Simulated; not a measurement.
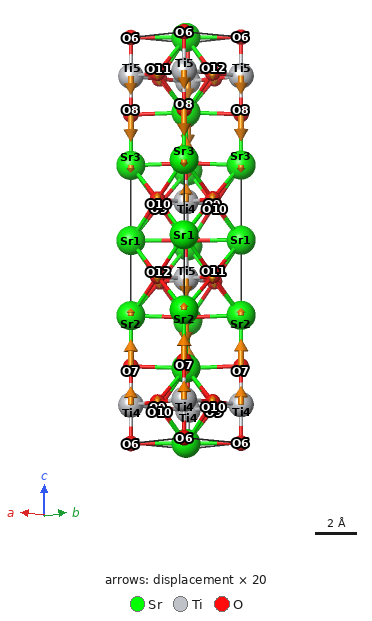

A relaxation of solid Sr₃Ti₂O₇ (set up in I4/mmm) (coarse preliminary run). The starting structure is drawn; orange arrows show the displacements (the part carried along by the change of the cell is left out), 20 times their true length.

The picture is a ball-and-stick view of the conventional cell (2 times the calculation's cell), seen from a free direction. Lengths and directions refer to the drawn axes.

Computed with DFT r2SCAN, scalar-relativistic, plane waves, PAW.

The input:
```yaml
crystal:
  lattice:
    - [-1.9495, 1.9495, 10.199995]
    - [1.9495, -1.9495, 10.199995]
    - [1.9495, 1.9495, -10.199995]
  atoms:
    - { symbol: Sr, position: [0.5, 0.5, 0.0] }
    - { symbol: Sr, position: [0.315, 0.315, 0.0] }
    - { symbol: Sr, position: [0.685, 0.685, 0.0] }
    - { symbol: Ti, position: [0.095, 0.095, 0.0] }
    - { symbol: Ti, position: [0.905, 0.905, 0.0] }
    - { symbol: O, position: [0.0, 0.0, 0.0] }
    - { symbol: O, position: [0.19, 0.19, 0.0] }
    - { symbol: O, position: [0.81, 0.81, 0.0] }
    - { symbol: O, position: [0.595, 0.095, 0.5] }
    - { symbol: O, position: [0.095, 0.595, 0.5] }
    - { symbol: O, position: [0.405, 0.905, 0.5] }
    - { symbol: O, position: [0.905, 0.405, 0.5] }
basis:
  ecutwfc: 500
kpoints:
  mp_grid: { grid: [8, 8, 8] }
hamiltonian:
  xc: r2scan
scf:
  occupations: { method: gaussian, width: 0.1 }
output:
  forces: true
  stress: true
  eigenvalues: true
relax:
  adjacent_minimum: "off"
  f_tol: 0.05
  max_steps: 80
  cell: { stress_tol: 0.5 }
```

Run as
```bash
dft run input.yaml --threads 2 --pin off --max-ram 5120MiB --backend cpu --events-out ev --progress --plain --runs-dir out
```

**Atoms of which element are displaced furthest, and by how much?**

Oxygen: up to 0.069 Å, against 0.047 Å for titanium.

**What did the optimiser do to the structure, and how much energy did it gain?**

Over 2 accepted moves (4 points after the start) the energy falls by 91.0 meV per cell of the calculation. Largest force component: 0.9 eV/Å at the start, 0.043 eV/Å at the end. Pressure: 1.00 GPa at the start and −0.01 GPa at the end. The line search rejected the trial step at point 1 of the run, counted from 0. The SCF was repeated once at an unchanged geometry on a basis and grid sized afresh for the cell, which shifted the energy by 0.1 meV per cell of the calculation at most. The largest moves relative to the cell, 0.069 Å, are those of O7 and O8. O8 goes along −c. By element the largest moves are O 0.069 Å, Ti 0.047 Å, Sr 0.019 Å. The drawn cell changes as follows: a = b 3.899 → 3.903 Å (+0.1 %), c 20.400 → 20.346 Å (−0.3 %); the volume changes by −0.1 %. Near-neighbour distances that change, for instance: Sr2–O7 2.550 → 2.493 Å, Ti4–O6 1.938 → 1.980 Å, Sr2–Ti5 3.312 → 3.276 Å, Sr1–Ti4 3.370 → 3.397 Å. Bond angles that change, for instance: Sr3–O7–Sr3 175.8° → 172.1°. The space group stays I4/mmm (No. 139).

Time and hardware: the r2SCAN cell relaxation behind this (12 atoms in its input) needed 5.7 min (wall time) on 2 threads of Intel Xeon at 2.5 GHz (Skylake/Cascade Lake), with a peak memory of 1.1 GiB. The host was shared, so the time is rough. The program was a development build.
